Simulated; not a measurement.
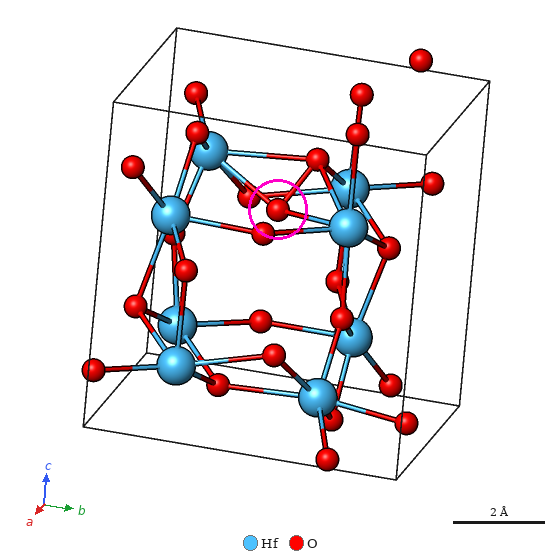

View slightly off an axis, drawn as a ball-and-stick model. The frame is the supercell; atoms at its boundary are shown with their periodic copies. The host is HfO2, in a cell of 24 sites, and the cell is neutral. A ring marks the defect's site.

### Identify the point defect.

An interstitial oxygen atom. It is bonded to two Hf and one O (about 2.1 Å to Hf, 1.5 Å to O). Some metal-metal contacts may not be counted.

The atoms were relaxed in the host's cell with the program, DFT PBE, scalar-relativistic, plane waves, PAW.

Time and hardware: the PBE relaxation behind this (25 atoms in its input) took 2 min of wall time on 8 threads of Arm Neoverse V2, with a peak memory of 1.3 GiB. The machine was shared, so the time is rough. The program was a development build.
